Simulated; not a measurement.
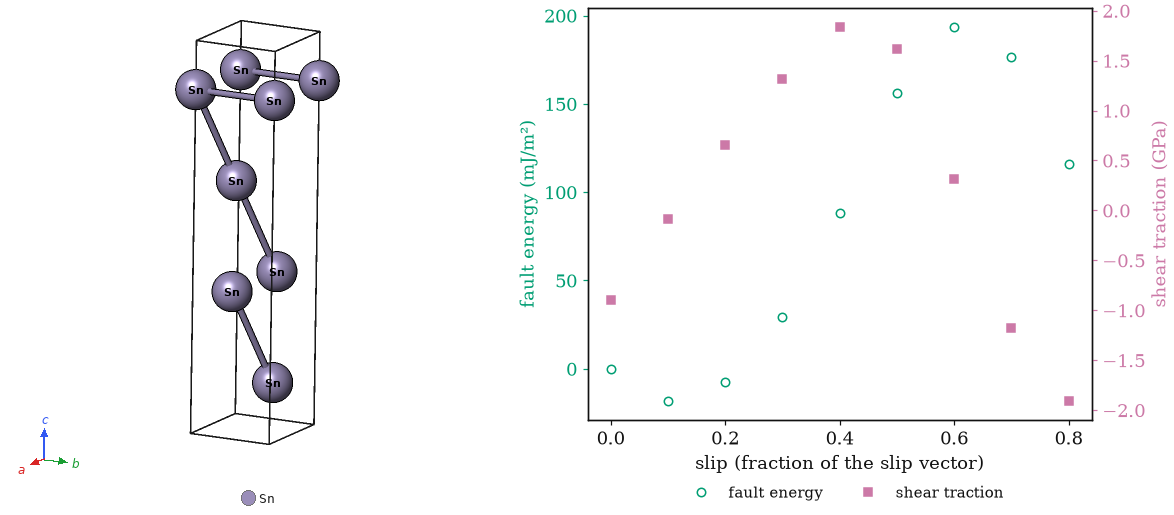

Fault energy and shear traction against slip for Sn, space group I4/mmm (No. 139). The cell is drawn beside the plot.

The highest fault energy among the points, a lower bound to the barrier to rigid slip along this vector, is 194 mJ/m² at slip 0.6; at slip 0.1 the energy lies below that of the undisturbed crystal (−18.3 mJ/m²), which is therefore not the lowest state along this slip. The shear traction goes from −0.90 GPa at slip 0.0 to −1.91 GPa at 0.8, not monotonically, with a high of 1.84 GPa at 0.4. The spacing at cut is 2.79 Å.

Method: rigid slide of a crystal across a plane by tilting cell vector c, one fault a cell, unrelaxed, by plane-wave density functional theory with PAW datasets, free energies less that of the undisturbed cell; scalar-relativistic. Level: PBEsol, no spin polarisation.

wave cutoff 420 eV; k mesh 14×16×5; occupations Gaussian; smearing width 0.15 eV; k shift (0, 0, 0) (mesh steps); start as given; height of the cut 0 (fraction of cell vector c); slip vector (1, 0) (multiples of cell vectors a and b).

The given structure:
```xyz
4
Lattice="-1.5908 1.5908 -2.9156 -3.1815 0.0000 0.0000 0.0000 9.5445 5.8313" Properties=species:S:1:pos:R:3 pbc="T T T"
Sn    0.0000    8.3514    5.1024
Sn   -3.1815    1.9884   -0.7289
Sn   -1.5908    3.5792    2.1867
Sn   -1.5908    6.7607    2.1867
```

Note: reference crystal is not relaxed.

Cost: 9 of the runs behind this (PBEsol single point; inputs of 4 atoms) took 52 to 80 s of wall time each (median 62 s), on 2 threads of Intel Xeon Platinum 8375C (Ice Lake). Launch command: `dft run input.yaml --threads 2 --pin off --max-ram 5120MiB --backend cpu --events-out ev --progress --plain --runs-dir out`. The hosts were shared, so the times are rough. The program was a development build.
